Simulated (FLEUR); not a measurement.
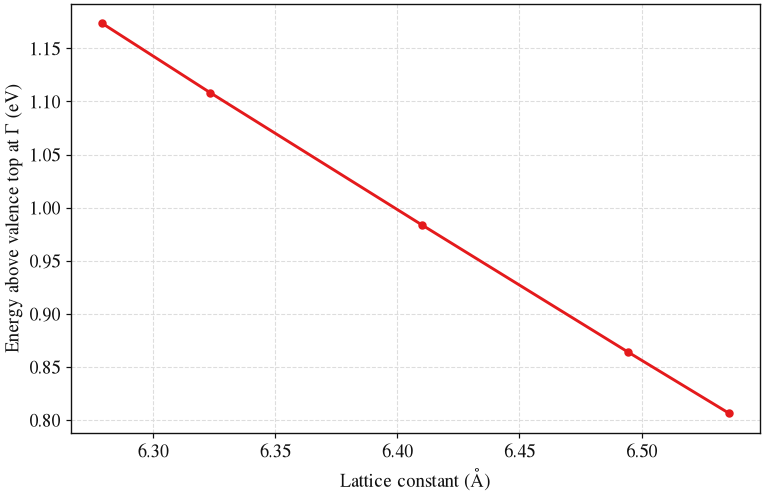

Lowest conduction level at Γ, counted from the valence-band top at Γ.

System: zincblende CdTe, space group F-43m, 2 atoms in the primitive cell. The cell is scaled uniformly. FLEUR MaX-R8.1 (later development tree); revPBE, all-electron, no spin polarisation, no spin-orbit coupling, 7×7×7 k mesh, Fermi-Dirac smearing of 0.05 eV.

Question: How does this level move from a = 6.279 Å to a = 6.536 Å?

Answer: Γ falls by 0.36 eV.

Question: What is the deformation potential dE/d ln V?

Answer: A straight line against ln V has a slope of −3.1 eV at Γ.

The values:
| cell | Γ (eV) |
| --- | --- |
| a = 6.279 Å | 1.17 |
| a = 6.323 Å | 1.11 |
| a = 6.410 Å | 0.98 |
| a = 6.494 Å | 0.86 |
| a = 6.536 Å | 0.81 |

Spin-orbit coupling is left out, which matters for Te. LDA, GGA and most meta-GGA functionals understate gaps.

Time and hardware: 5 timed runs behind this (inputs of 2 atoms) needed 62 to 78 s of wall time each (median 69 s), on one thread of Arm Neoverse V1. The hosts were shared with other jobs, which can slow a run.
